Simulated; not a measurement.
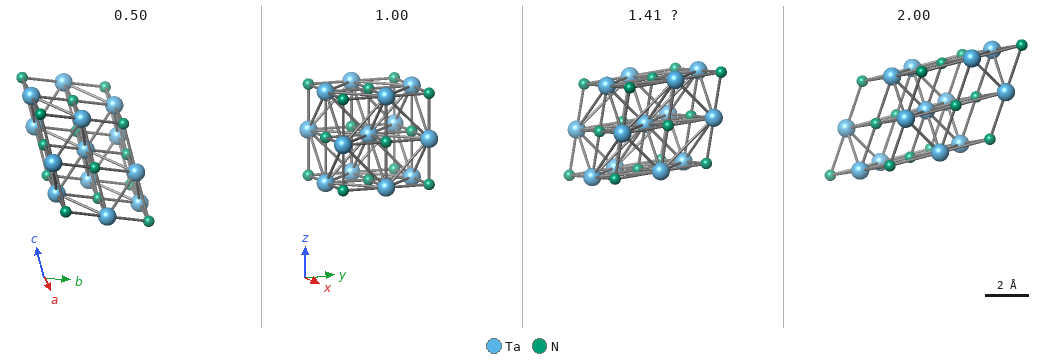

Solid TaN (Fm-3m): the ratio of the cell's length along [111] to its lengths across, counted as 1 for the reference, is changed at fixed volume (a trigonal path), with the atoms kept at their fractional coordinates. x, y and z are the Cartesian axes of the input. A ball-and-stick model of the conventional cell (4 times the calculation's cell), seen slightly off an axis. Lengths and directions refer to the drawn axes.

Method: DFT PBEsol, scalar-relativistic, plane waves, PAW. (plane-wave cutoff 420 eV; k-point mesh 26 × 26 × 26; occupations gaussian; smearing width 0.15 eV; no spin polarisation). Energies (free energies at the smearing named) are counted from the relaxed crystal.

```json
{"axial ratio over its reference value": "0.50", "energy change (meV/atom)": "509"}
{"axial ratio over its reference value": "0.60", "energy change (meV/atom)": "535"}
{"axial ratio over its reference value": "0.71", "energy change (meV/atom)": "389"}
{"axial ratio over its reference value": "0.85", "energy change (meV/atom)": "97"}
{"axial ratio over its reference value": "0.93", "energy change (meV/atom)": "17"}
{"axial ratio over its reference value": "1.00", "energy change (meV/atom)": "0"}
{"axial ratio over its reference value": "1.08", "energy change (meV/atom)": "17"}
{"axial ratio over its reference value": "1.20", "energy change (meV/atom)": "84"}
{"axial ratio over its reference value": "1.41", "energy change (meV/atom)": "?"}
{"axial ratio over its reference value": "1.70", "energy change (meV/atom)": "1494"}
{"axial ratio over its reference value": "2.00", "energy change (meV/atom)": "2894"}
```

Question: Estimate the missing energy from the other rows, and compare with the calculation.

Answer: A straight line between the two neighbours gives 676 meV/atom. A cubic through the four nearest rows (1.08, 1.20, 1.70, 2.00) gives, with Lagrange weights, (−0.5249)(17) + (1.1763)(84) + (0.4396)(1494) + (−0.0910)(2894) = 483 meV/atom. The calculation gives 407 meV/atom, so the cubic is 76 meV/atom too high and the straight line 269 meV/atom too high, as the curve bends upwards here.

The whole profile:

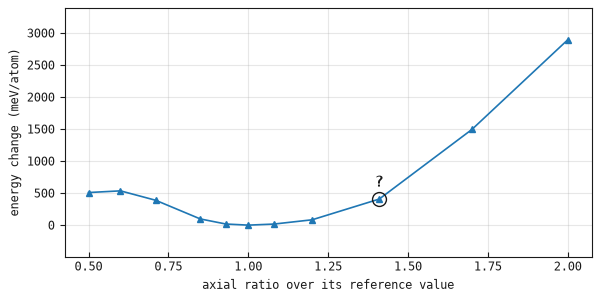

Timing: 11 of the runs behind this (PBEsol single point; inputs of 2 atoms) needed 12 to 52 s of wall time each (median 26 s), on one thread of Arm Neoverse V1. Launch command: `dft run input.yaml --threads 1 --pin off --max-ram 2560MiB --backend cpu --events-out ev --progress --plain --runs-dir out`. The hosts were shared, and the program was a development build.
